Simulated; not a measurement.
# Li2CuO2 (Immm): one cell, many starting occupations, part 4 of 4

DFT+U has many self-consistent solutions. How far apart do the states of Li2CuO2 (Immm) lie when only the starting occupations change? Cell and atoms stay fixed.

DFT LDA+U (U_eff = 2 eV on Cu d), plane waves, PAW.

### Step 7. From atoms, default search

Contents of input.yaml:

```yaml
crystal:
  lattice:
    - [-1.43011015, 1.82724019, 4.6887005]
    - [1.43011015, -1.82724019, 4.6887005]
    - [1.43011015, 1.82724019, -4.6887005]
  atoms:
    - { symbol: Li, position: [0.7869, 0.2869, 0.5] }
    - { symbol: Li, position: [0.2131, 0.7131, 0.5] }
    - { symbol: Cu, position: [0.5, 0.0, 0.5], spin: 1.0 }
    - { symbol: O, position: [0.3577, 0.3577, 0.0] }
    - { symbol: O, position: [0.6423, 0.6423, 0.0] }
basis:
  ecutwfc: 420
  ecutrho_ratio: 4
kpoints:
  mp_grid: { grid: [8, 8, 8] }
hamiltonian:
  xc: lda
  hubbard: { sites: [{ site: 2, l: d, u_eff: 2.0 }] }
scf:
  occupations: { method: gaussian, width: 0.05 }
output:
  forces: true
  stress: true
  eigenvalues: true
  populations: true
  hubbard: { sites: [{ site: 2, l: d }] }
  write_density: true
  write_potential: true
  elf: true
  volumetric_format: npy
magnetization:
  spin_polarized: true
```

Run with:

```bash
dft run input.yaml --threads 4 --pin off --max-ram 6144MiB --backend cpu --events-out ev --progress --plain --runs-dir out
```

What it wrote:

```text
Warning: RAYON_NUM_THREADS=4 ignored (pool sized by the plan → 4); use --threads N
basis.fft_grid_basis auto: the FFT boxes are laid along the combinations [[1, -1, 0], [0, 1, 0], [0, 1, 1]] of the cell's own vectors, 4.641, 5.231 and 2.860 Å long. The dense box has 32×36×20 points. Along the cell's own vectors, as sized, it would have 36×36×36, 2.02 times as many. Of the 8 symmetry operations that the crystal satisfies within crystal.symmetry.tolerance (time reversal apart; of a slab, those that keep its plane) the dense box along the cell's own vectors carries 8, and the one as laid loses 6 of those. basis.fft_grid_basis: typed keeps the cell's own vectors: state it where this run's energies or levels are differenced outside the engine with another run's, or held beside a run that keeps those vectors. Those combinations have planes normal to reciprocal vector 3, as the cell's own vectors have. Each planar average written beside output.write_density, output.write_potential has a row for each plane of the box: 20. The volumetric files lie along those combinations, not along the cell's own vectors: a cube or XSF file states them, and fields.json those of NumPy files.
Li: projections on atomic orbitals take those of the free atom 1s2 2s1, of charge +0.00 (hamiltonian.pseudopotentials.projection_atoms); the dataset's partial waves leave at most 8.9e-11 of an orbital's norm unspanned inside its sphere
Cu: projections on atomic orbitals take those of the free atom [Ne] 3s2 3p6 3d10 4s1, of charge +0.00 (hamiltonian.pseudopotentials.projection_atoms); the dataset's partial waves leave at most 2.0e-6 of an orbital's norm unspanned inside its sphere
O: projections on atomic orbitals take those of the free atom [He] 2s2 2p4, of charge +0.00 (hamiltonian.pseudopotentials.projection_atoms); the dataset's partial waves leave at most 1.9e-8 of an orbital's norm unspanned inside its sphere
Engine: dft, aarch64-unknown-linux-gnu
Pseudopotentials: kind: paw
Pseudopotential: Li, paw, valence charge 3, recommended cutoff 420 eV (normal), Li.paw
Pseudopotential: Cu, paw, valence charge 19, recommended cutoff 420 eV (normal), Cu.paw
Pseudopotential: O, paw, valence charge 6, recommended cutoff 420 eV (normal), O.paw
Functional definition: SPW92
  exchange = slater_x
  correlation = pw_c
Crystal: 5 atoms, lattice volume = 49.009 Å³
Basis set: ecut = 420 eV, 949 PW (Γ), FFT grids on a1−a2, a2, a2+a3
Bands: 24, of which v1, the nominal top of the filled ones, is band 19 counted from 1 (18 counted from 0)
Symmetry: 8 space group operations
Space group: Immm (ITA 71), of the structure as read, at distance tolerance 3.7e-5 Å
Magnetic group: BNS 71.533 (UNI 631), of the structure as read, at distance tolerance 3.7e-5 Å
k-points: 95 of 512
Non-local potential: Li, projectors of the file, l = 0: 3, l = 1: 2, l = 2: 1
Non-local potential: Cu, projectors of the file, l = 0: 3, l = 1: 2, l = 2: 3, l = 3: 1
Non-local potential: O, projectors of the file, l = 0: 2, l = 1: 2, l = 2: 1
PAW form: soft (Blöchl's): semilocal exchange-correlation on the pseudo side does not see the compensation charge
PAW frozen core: Cu, regenerated for the run's functional, and the local potential with it (the file was generated under x = pbe(κ = 0.804, μ = 0.2195149727645171), c = pbe(β = 0.06672455060314922))
PAW frozen core: O, regenerated for the run's functional, and the local potential with it (the file was generated under x = pbe(κ = 0.804, μ = 0.2195149727645171), c = pbe(β = 0.06672455060314922))
PAW one-centre angular grid: Li, 110 points (default); XC on 64 Gauss nodes
PAW one-centre angular grid: Cu, 590 points (default); XC on 64 Gauss nodes
PAW one-centre angular grid: O, 110 points (default); XC on 64 Gauss nodes
Initial density: superposition of atomic densities (chi_scale 0.1, normalization cell, long waves kept (reshape's long-wave potential 0.11 eV rms))
Starting moments: Σ|m| = 1 μB on 1 of 5 sites
Initial wavefunctions: pseudopotential atomic-orbital guess
Functional: x = slater, c = lda
SCF iter   1: F=—  HF=-8071.460895 eV  |F-HF|=—  |Δ(HF+E_count)|=         —  Δρ=8.01e-2 (↑2.49e-2 ↓8.01e-2)  dr2=2.23e0  dr2_m=8.00e-1  M=0.709 μB ∫|m|=0.744 μB  β_m=0.30  ethr=3.10e-3  ⟨swp⟩=5.0  Hψ=17383  notcnv=0
preconditioner: auto → Kerker (q_TF=auto, 2.603 Å⁻¹)  [metal: Δε(μ)=0.016 eV  Ē_g=13.149 eV  σ=0.050 eV  W_gap=0.18  n_scr=10 (ndim 8)  ℏωp=26.5 eV  f_vac=0.000  D(μ)=1.27/eV (n_scr^D=6)]
spin=Collinear: Kerker preconditioning applied to the charge; magnetization (m = ρ↑ − ρ↓) channel mixes plain (no charge-response kernel on spin).
SCF iter   2: F=—  HF=-8071.299752 eV  |F-HF|=—  |Δ(HF+E_count)|=   1.61e-1  Δρ=3.02e-2 (↑2.41e-2 ↓3.02e-2)  dr2=1.23e0  dr2_m=1.68e-1  M=0.889 μB ∫|m|=0.936 μB  β_m=0.30  ethr=3.10e-3  ⟨swp⟩=2.0  Hψ=8030  notcnv=0  defer=215
SCF iter   3: F=—  HF=-8071.362102 eV  |F-HF|=—  |Δ(HF+E_count)|=   6.23e-2  Δρ=2.31e-2 (↑1.76e-2 ↓2.31e-2)  dr2=9.10e-1  dr2_m=8.16e-2  M=0.935 μB ∫|m|=0.985 μB  β_m=0.30  ethr=3.10e-3  ⟨swp⟩=1.9  Hψ=5269  notcnv=0  defer=210
SCF iter   4: F=—  HF=-8071.250886 eV  |F-HF|=—  |Δ(HF+E_count)|=   1.11e-1  Δρ=1.73e-2 (↑1.73e-2 ↓1.12e-2)  dr2=1.12e-1  dr2_m=5.13e-2  M=0.933 μB ∫|m|=0.992 μB  β_m=0.30  ethr=2.46e-3  ⟨swp⟩=2.4  Hψ=8502  notcnv=0  defer=220
SCF iter   5: F=—  HF=-8071.253573 eV  |F-HF|=—  |Δ(HF+E_count)|=   2.69e-3  Δρ=1.27e-2 (↑1.27e-2 ↓7.36e-3)  dr2=1.16e-1  dr2_m=2.34e-2  M=0.975 μB ∫|m|=1.038 μB  β_m=1.00  ethr=3.04e-4  ⟨swp⟩=2.1  Hψ=8137  notcnv=0  defer=226
SCF iter   6: F=—  HF=-8071.241872 eV  |F-HF|=—  |Δ(HF+E_count)|=   1.17e-2  Δρ=7.61e-3 (↑4.04e-3 ↓7.61e-3)  dr2=3.11e-2  dr2_m=4.57e-3  M=0.978 μB ∫|m|=1.056 μB  β_m=0.30  ethr=3.04e-4  ⟨swp⟩=2.3  Hψ=7153  notcnv=0  defer=226
SCF iter   7: F=—  HF=-8071.266116 eV  |F-HF|=—  |Δ(HF+E_count)|=   2.42e-2  Δρ=2.63e-3 (↑2.63e-3 ↓2.50e-3)  dr2=5.92e-3  dr2_m=1.49e-3  M=0.989 μB ∫|m|=1.068 μB  β_m=1.00  ethr=8.41e-5  ⟨swp⟩=2.0  Hψ=8636  notcnv=0  defer=229
SCF iter   8: F=—  HF=-8071.265709 eV  |F-HF|=—  |Δ(HF+E_count)|=   4.07e-4  Δρ=1.49e-3 (↑1.05e-3 ↓1.49e-3)  dr2=2.84e-3  dr2_m=1.82e-4  M=0.991 μB ∫|m|=1.074 μB  β_m=0.30  ethr=1.60e-5  ⟨swp⟩=2.0  Hψ=8209  notcnv=0  defer=229
SCF iter   9: F=—  HF=-8071.269956 eV  |F-HF|=—  |Δ(HF+E_count)|=   4.25e-3  Δρ=3.63e-3 (↑1.83e-3 ↓3.63e-3)  dr2=7.85e-3  dr2_m=4.63e-4  M=0.997 μB ∫|m|=1.081 μB  β_m=1.00  ethr=7.68e-6  ⟨swp⟩=2.0  Hψ=8583  notcnv=0  defer=229
SCF iter  10: F=—  HF=-8071.271050 eV  |F-HF|=—  |Δ(HF+E_count)|=   1.09e-3  Δρ=1.98e-3 (↑1.57e-3 ↓1.98e-3)  dr2=4.36e-3  dr2_m=2.33e-5  M=0.998 μB ∫|m|=1.083 μB  β_m=1.00  ethr=7.68e-6  ⟨swp⟩=1.0  Hψ=4618  notcnv=0  defer=229
SCF iter  11: F=—  HF=-8071.271117 eV  |F-HF|=—  |Δ(HF+E_count)|=   6.68e-5  Δρ=8.39e-4 (↑8.39e-4 ↓4.46e-4)  dr2=6.29e-4  dr2_m=2.12e-5  M=0.998 μB ∫|m|=1.083 μB  β_m=0.30  ethr=7.68e-6  ⟨swp⟩=1.0  Hψ=4359  notcnv=0  defer=229
Mixer restart at iter 11: flushing history
spin-set hold released at iteration 11 (site moments contracting): the magnetisation degrees of freedom join the quasi-Newton model from the next iteration; the mixer history was flushed
SCF iter  12: F=—  HF=-8071.271457 eV  |F-HF|=—  |Δ(HF+E_count)|=   3.40e-4  Δρ=5.06e-4 (↑5.06e-4 ↓2.21e-4)  dr2=2.01e-4  dr2_m=1.79e-5  M=0.999 μB ∫|m|=1.083 μB  β_m=0.61  ethr=1.70e-6  ⟨swp⟩=1.2  Hψ=4746  notcnv=0  defer=229
SCF iter  13: F=—  HF=-8071.271870 eV  |F-HF|=—  |Δ(HF+E_count)|=   4.13e-4  Δρ=6.60e-4 (↑3.34e-4 ↓6.60e-4)  dr2=3.68e-4  dr2_m=1.38e-5  M=0.999 μB ∫|m|=1.084 μB  β_m=0.48  ethr=5.45e-7  ⟨swp⟩=2.0  Hψ=7779  notcnv=0  defer=229
SCF iter  14: F=—  HF=-8071.271796 eV  |F-HF|=—  |Δ(HF+E_count)|=   7.39e-5  Δρ=9.61e-5 (↑8.36e-5 ↓9.61e-5)  dr2=8.63e-6  dr2_m=8.01e-7  M=0.999 μB ∫|m|=1.084 μB  β_m=0.74  ethr=5.45e-7  ⟨swp⟩=2.0  Hψ=7131  notcnv=0  defer=229
SCF iter  15: F=—  HF=-8071.271793 eV  |F-HF|=—  |Δ(HF+E_count)|=   2.28e-6  Δρ=9.20e-5 (↑2.95e-5 ↓9.20e-5)  dr2=4.17e-6  dr2_m=6.29e-7  M=0.999 μB ∫|m|=1.084 μB  β_m=0.87  ethr=2.33e-8  ⟨swp⟩=2.0  Hψ=6454  notcnv=0  defer=229
SCF iter  16: F=—  HF=-8071.271794 eV  |F-HF|=—  |Δ(HF+E_count)|=   2.81e-7  Δρ=3.29e-5 (↑3.06e-5 ↓3.29e-5)  dr2=1.39e-6  dr2_m=2.08e-8  M=0.999 μB ∫|m|=1.084 μB  β_m=0.76  ethr=1.13e-8  ⟨swp⟩=2.1  Hψ=6436  notcnv=0  defer=229
SCF iter  17: F=—  HF=-8071.271793 eV  |F-HF|=—  |Δ(HF+E_count)|=   4.14e-7  Δρ=1.16e-5 (↑7.25e-6 ↓1.16e-5)  dr2=2.28e-7  dr2_m=4.48e-9  M=0.999 μB ∫|m|=1.084 μB  β_m=0.88  ethr=3.77e-9  ⟨swp⟩=2.0  Hψ=7466  notcnv=0  defer=229
SCF iter  18: F=—  HF=-8071.271793 eV  |F-HF|=—  |Δ(HF+E_count)|=   2.42e-8  Δρ=1.04e-5 (↑5.39e-6 ↓1.04e-5)  dr2=1.61e-7  dr2_m=4.10e-9  M=0.999 μB ∫|m|=1.084 μB  β_m=0.94  ethr=2.70e-10  ⟨swp⟩=11.1  Hψ=25508  notcnv=0
SCF iter  19: F=-8071.271793 eV  HF=-8071.271793 eV  |F-HF|=1.29e-9  |Δ(HF+E_count)|=   2.77e-8  Δρ=2.77e-6 (↑1.07e-6 ↓2.77e-6)  dr2=5.00e-9  dr2_m=6.38e-10  M=0.999 μB ∫|m|=1.084 μB  ethr=2.70e-10  ⟨swp⟩=5.1  Hψ=24238  notcnv=0
SCF 1 converged in 19 iterations: F = -8071.271793 eV  dr2 = 5.00e-9
SCF converged after 19 iterations
Magnetization: 0.9993 μB (18.9996 up, 18.0004 down)
Absolute magnetization: 1.0733 μB (∫|ρ↑−ρ↓|, with the PAW one-centre terms)
Spin contamination: 0.0015 ħ² per cell (⟨S²⟩ above its minimum at these occupations)
Per-site moments (μB) at R_I (Å): [(0.005245927047633921, 0.8019488519792282), (0.005245927047633857, 0.8019488519792279), (0.5623731701378599, 0.8068408799758963), (0.19684200158333187, 0.8019488519792282), (0.1968420015833319, 0.8019488519792279)]
Free energy (F): -8071.271793 eV
Harris-Foulkes:  -8071.271793 eV  (|F-HF|=1.29e-9)
Internal energy: -8071.271743 eV  (E = F + TS)
E sigma→0 (E₀):  -8071.271768 eV
Entropy (-TS):   -0.000051 eV (-0.010 meV/atom)
Fermi energy:    6.698723 eV
--- Per-component energies (eV) ---
  E_band       = -714.097195
  E_kinetic    = 691.691199
  E_local      = -6642.605050  (includes V_loc(G=0)·N_el)
  E_nonlocal   = 427.352343
  E_hartree    = 2845.180345
  E_xc         = -255.509729
  E_vxc        = -329.950140  (∫ρ·V_xc dr)
  E_hubbard    = 0.334652  (on-site DFT+U / exact-exchange correction)
  E_vhub       = -8.730960  (the Hubbard potential's part of the band-sum identity)
  E_paw        = -1921.430651  (= ΣΔE_a)
  E_vpaw       = -542.215918  (= ΣTr[D̂ρ^β])
  E_aug_tail   = 0.005230  (compensation charges beyond the density's cutoff)
  E_ewald      = -3216.933584
  E_core_change = 0.643503  (= ΣΔE_core)
  E_smearing   = -0.000051  (= −TS)
  E_closure    = 0.000000  (closes the sum)
  Σ components = -8071.271793   (vs F -8071.271793, Δ=0.00e0)
--- Forces (eV/Å), atoms counted from 1 ---
  atom   1  Li    -0.00000000     0.00000000     0.04245870
  atom   2  Li     0.00000000     0.00000000    -0.04245870
  atom   3  Cu     0.00000000     0.00000000     0.00000000
  atom   4  O     -0.00000000     0.00000000     0.04306290
  atom   5  O      0.00000000     0.00000000    -0.04306290
  max |Σ_I F_I| component: 1.04e-28 eV/Å
--- Stress (GPa, compression-positive) ---
       -6.123622       0.000000       0.000000
        0.000000      -3.701001      -0.000000
        0.000000      -0.000000      -8.087275
  P = ⅓ Tr σ = -5.9706 GPa (-59.706 kbar)
--- Band table (eV; the first three rows and the last of 190) ---
  k-point 0 ↑: bands = ["-105.5030", "-63.5453", "-63.5451", "-62.8074", "-36.6733", "-36.4983", "-11.6669", "-10.7341", "0.1169", "0.6373", "1.6005", "2.6760", "3.1825", "3.5179", "3.5492", "4.2771", "4.3004", "4.3187", "6.1574", "8.6581", "11.9795", "16.3276", "16.5839", "17.5291"]
  k-point 1 ↑: bands = ["-105.5028", "-63.5477", "-63.5448", "-62.8073", "-36.6574", "-36.5081", "-11.5629", "-10.7379", "0.3166", "0.6615", "1.6920", "2.5112", "2.7144", "3.2464", "3.8633", "3.9380", "4.1678", "4.3654", "6.1279", "9.1917", "12.6803", "15.1002", "17.3139", "17.5783"]
  k-point 2 ↑: bands = ["-105.5024", "-63.5532", "-63.5442", "-62.8070", "-36.6190", "-36.5314", "-11.2981", "-10.7491", "0.7623", "0.8314", "1.6613", "1.9678", "2.0276", "3.0907", "3.3969", "3.9404", "4.2468", "4.4211", "6.1137", "9.8296", "13.9386", "14.7717", "16.5871", "16.6497"]
  k-point 94 ↓: bands = ["-104.7741", "-62.6567", "-62.6561", "-62.4799", "-36.6627", "-36.4897", "-11.1345", "-10.6775", "0.9908", "2.2830", "2.4739", "2.4956", "3.0822", "3.6149", "3.6900", "3.7615", "4.1356", "5.4326", "7.8426", "9.9102", "12.2467", "16.0319", "17.0441", "17.7345"]
Occupation matrices written to <dir>
--- Löwdin populations: 5 sites ---
  site symbol       q [e]    m [muB]
     0     Li      2.2934    -0.0011
     1     Li      2.2934    -0.0011
     2     Cu     17.9938     0.4887
     3      O      7.0732     0.2527
     4      O      7.0732     0.2527
  spilling = 0.007376 (of n_electrons = 37.000000)
--- Occupation matrices: 1 shell (run DFT+U table (all-electron-ortho-atomic); ε = 1.85e-3) ---
  Cu2 d_3D: site group D2h (mmm)
  Cu2 d_3D up     Tr n = 4.9557  λ = 0.968 0.993 0.997 0.998 0.999  [x2-y2 0.86 Ag(1.00) | xz 1.00 B2g(1.00) | 3× yz 0.33 Ag(0.33)]
  Cu2 d_3D dn     Tr n = 4.4446  λ = 0.488 0.963 0.997 0.998 0.999  [xz 1.00 B2g(1.00) | x2-y2 0.86 Ag(1.00) | 3× yz 0.33 Ag(0.33)]
  Tr n, λ and their labels are of the run-group-symmetrised matrices; stabiliser: 8 of 16 elements of G0×{1,Θ} (closed), max defect 2.3e-15 at τ = 3.9e-4
```

Wall time 9.4 s (4 threads of Arm Neoverse V1, shared host); peak memory 0.54 GiB.

Result: a gap on the mesh of 0.09 eV, pressure -6.0 GPa, moments in spheres Cu 0.56; O 0.20 μB, largest force component 0.04 eV/Å, 8 symmetry operations imposed.

How the shells are filled (orbitals counted by the eigenvalues of the occupation matrices):

| shell | channel | electrons | over 0.8 | 0.2 to 0.8 | under 0.2 |
| --- | --- | --- | --- | --- | --- |
| Cu 3d (atom 3) | up | 4.96 | 5 | 0 | 0 |
| Cu 3d (atom 3) | down | 4.44 | 4 | 1 | 0 |

Axes a, b and c in the maps are those of this run's conventional cell (a, b, c = 2.860, 3.654, 9.377 Å).

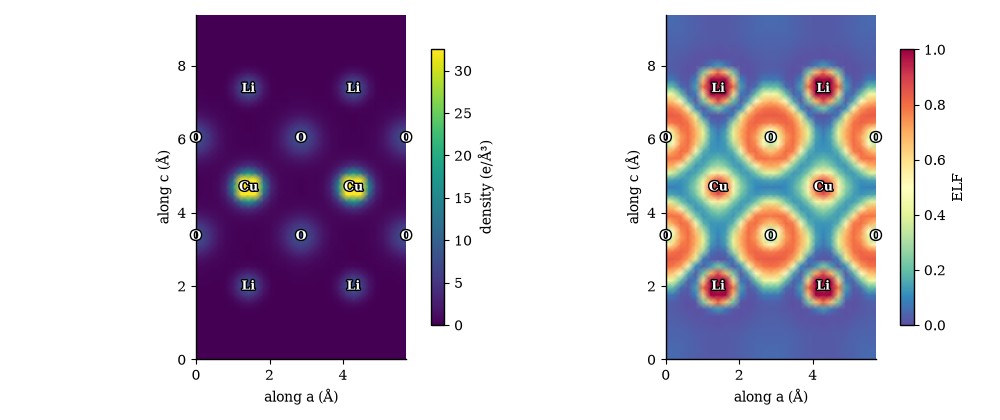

Density (left) and ELF (right) in a lattice plane of the grid's cell (edges 2.86 and 9.38 Å, at 0.000 of the third edge), which holds Li and Cu and O. Only atoms in the plane are labelled; the density scale stops at 32.50 e/Å³. Both are smooth fields of the valence electrons: close to the nuclei they are not physical.

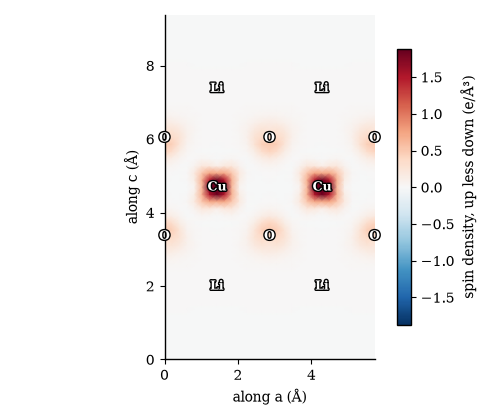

Spin density in a lattice plane of the grid's cell (edges 2.86 and 9.38 Å, at 0.000 of the third edge), which holds Li and Cu and O.

Maxima of ELF outside the ion cores: 0.86 on the O–Li line, 0.7 Å from O.

### Step 8. Results

What follows sums up all 4 parts.

Energies count from the lowest free state and have the smearing extrapolated to zero.

| start | energy (meV/atom) | gap (eV) | pressure (GPa) | largest moment (μB) | SCF cycles | time |
| --- | --- | --- | --- | --- | --- | --- |
| from atoms, symmetry kept, no search | 0.0 | 0.09 | -6.0 | 0.56 | 19 | 8.1 s |
| random orbitals: drawn by pairs, first filling | 0.0 | 0.09 | -6.0 | 0.56 | 20 | 14 s |
| random orbitals: single harmonics, first filling | 0.0 | 0.09 | -6.0 | 0.56 | 34 | 15 s |
| from atoms, default search | 0.0 | 0.09 | -6.0 | 0.56 | 19 | 9.4 s |
| random orbitals: fully mixed, first filling | 0.0 | 0.09 | -6.0 | 0.56 | 35 | 49 s |
| natural orbitals of the symmetric run, filled by rank | 0.0 | 0.09 | -6.0 | 0.56 | 20 | 10 s |

The 6 free runs end within about 1 meV/atom of each other. The run with the program's default settings reaches the lowest one found. The lowest state found need not be the ground state, and the geometry wasn't relaxed for any of them.
